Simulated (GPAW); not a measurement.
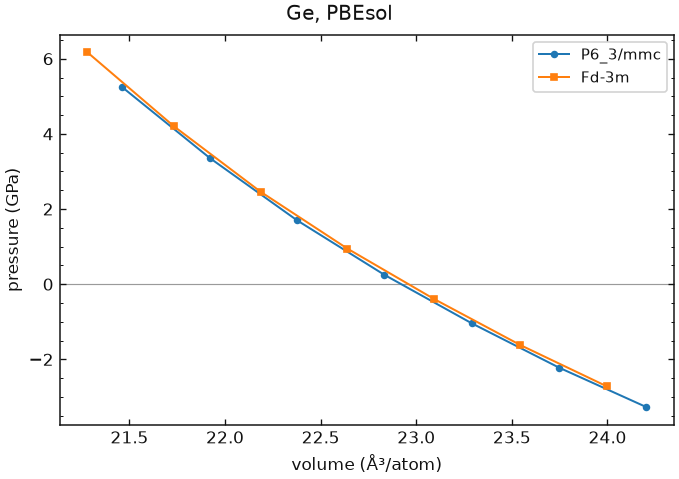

Plotted: pressure against volume, with one curve for each structure, for Ge.

How it was computed, with GPAW 26.7.0: PAW DFT in plane waves, on a grid or in atomic orbitals, no spin polarisation; energies at scaled volumes of the given cell, shape and fractions fixed, counted from the fit's minimum, third-order Birch-Murnaghan fit. Level: PBEsol.

| setting | value |
| --- | --- |
| occupations | Fermi–Dirac |
| smearing width | 0.05 eV |
| potentials | PAW data sets made by gpaw setup for the functional |
| wave cutoff | 600 eV |

Settings that differ: P6_3/mmc: k mesh 8×8×4; Fd-3m: k mesh 8×8×8.

### For P6_3/mmc: read off the course of the pressure.

It falls from 5.24 GPa at volume 21.46 Å³/atom to −3.27 GPa at 24.20 Å³/atom, and changes sign near 22.92 Å³/atom.

### For Fd-3m: how does the pressure vary with volume?

It falls from 6.17 GPa at volume 21.28 Å³/atom to −2.72 GPa at 24.00 Å³/atom, and changes sign near 22.96 Å³/atom.

Keep in mind: the atomic fractions, and in a volume scan the shape, are frozen while scaling, which makes layered, chain and framework solids too stiff.

Run times: of two timed runs behind this (PBEsol equation of state; inputs of 2 to 4 atoms), the shorter took 70 s of wall time and the longer 3.6 min, on one thread of Arm Neoverse V1. The hosts were shared with other jobs, which can slow a run.
